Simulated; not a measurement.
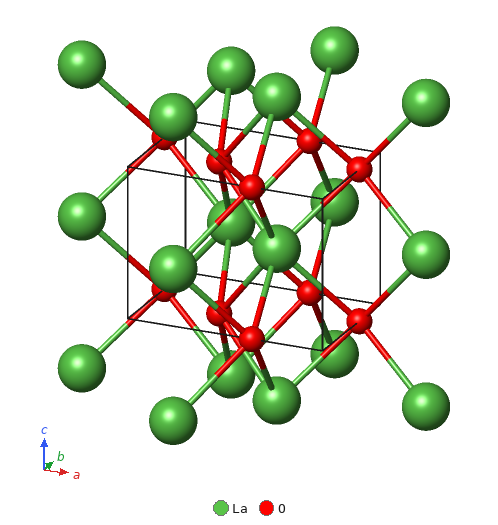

A ball-and-stick picture of a crystal structure, seen slightly off an axis. Lines trace the edges of the simulation cell. Bonds that leave the box are completed with the atoms at their other ends.

Input deck:
```yaml
crystal:
  lattice:
    - [5.3798081008, 0.0, 0.0]
    - [-2.6899040504, 4.6590504827, 0.0]
    - [0.0, 0.0, 3.1352631478]
  atoms:
    - { symbol: La, position: [0.3333333333, 0.6666666667, 0.4997022647] }
    - { symbol: La, position: [0.6666666667, 0.3333333333, 0.5002977353] }
    - { symbol: O, position: [0.3624504473, 0.3624504473, 0.0] }
    - { symbol: O, position: [0.6375495527, 0.0, 0.0] }
    - { symbol: O, position: [0.0, 0.6375495527, 0.0] }
basis:
  ecutwfc: 420
  ecutrho_ratio: 4
kpoints:
  mp_grid: { grid: [4, 4, 6] }
hamiltonian:
  xc: pbe
scf:
  occupations: { method: gaussian, width: 0.05 }
output:
  forces: true
  stress: true
  eigenvalues: true
  populations: true
  hubbard: { sites: [{ species: La, l: f }] }
  topological_invariants: true
magnetization:
  noncollinear: true
  spin_orbit: true
```
Run as:
```sh
dft run input.yaml --threads 8 --pin off --max-ram 15360MiB --backend cpu --events-out ev --progress --plain --runs-dir out
```

Level of theory and settings: unnamed code, DFT PBE, spin-orbit coupling, plane waves, PAW, cutoff 420 eV, Brillouin-zone sampling on a 4×4×6 mesh, Gaussian smearing of 0.05 eV, no moments seeded, so the run stays non-magnetic, spinor wavefunctions.

Question: Classify it as metallic or gapped, with the value.

Answer: A semiconductor at this level, with a gap of 1.38 eV on the k-mesh (the true edges may lie between mesh points, so the gap can be somewhat smaller).

Question: What pressure does the calculation give for this cell?

Answer: The computed pressure is 30.6 GPa (compressed: it would expand). The stress isn't hydrostatic: its largest component is 33.3 GPa in size.

Origin of the cell: a structure based on an entry of the Crystallography Open Database. Earlier steps of the study may have refined or changed the cell and positions. It went into a calculation with the program.

At this level of theory the cell isn't at rest (compressed, at 31 GPa), so its distances can differ from those at equilibrium, the more so the softer the solid.

Cost: a run of the PBE single point with spin-orbit coupling behind this (5 atoms in its input) took 70 s of wall time on 8 threads of Arm Neoverse V2, with a peak memory of 1.2 GiB. The host was shared, and the program was a development build.
